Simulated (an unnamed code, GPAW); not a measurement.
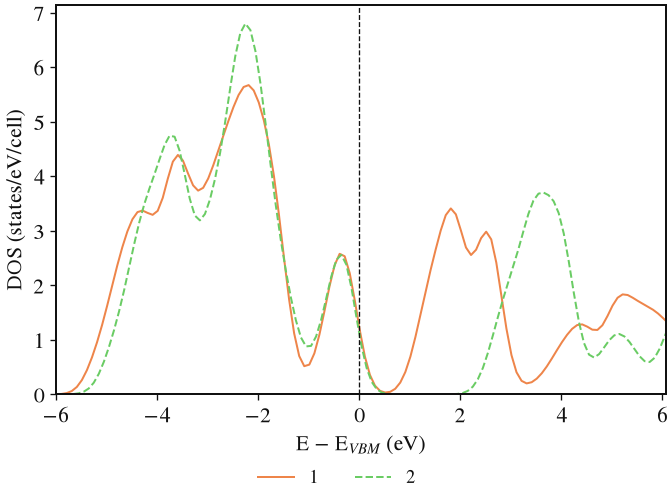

Total densities of states of CdI2-type MnBr$_{2}$, space group P-3m1, 3 atoms in the cell (a = 3.820 Å, c = 6.190 Å (hexagonal axes)), by two methods on the same cell. The DOS curves are built from the levels of the k mesh with Gaussians 0.55 eV wide, which also blur the band edges; ripples of that width can come from the mesh. Each is counted from its own valence-band top.

Q: Which curve is which? The methods: r2SCAN (unnamed-code LAPW), LDA (GPAW).

A: 1 is LDA (GPAW); 2 is r2SCAN (unnamed-code LAPW). LDA (GPAW) gives a gap of 1.07 eV and r2SCAN (unnamed-code LAPW) gives a gap of 2.52 eV.

Settings. LDA (GPAW): the program's PAW data sets (release 1.2.1) made for this functional, collinear spin, ferromagnetic start, no spin-orbit coupling, 7×7×4 k mesh, 450 eV cutoff, Fermi-Dirac smearing of 0.05 eV (GPAW 26.7.0). r2SCAN (unnamed-code LAPW): all-electron LAPW, collinear spin, ferromagnetic start, no spin-orbit coupling, 8×8×5 k mesh, Fermi-Dirac smearing of 0.05 eV (unnamed code).

Gaps are the smallest over all k points computed. The two runs differ in program as well. The run ends ferromagnetic, with 5.00 μB a cell. The cell's inner coordinates are idealised or old. Spin-orbit coupling is left out, which matters for Br. The magnetic state is the one that this start led to; another may lie lower. LDA, GGA and most meta-GGA functionals understate gaps. An odd mesh through Γ misses points on the zone boundary, where band edges often lie.

Wall time with 3 atoms in the input: r2SCAN band structure in the unnamed code, 22 s on 4 threads on Arm Neoverse V2. The hosts were shared, and the unnamed code was a development build.
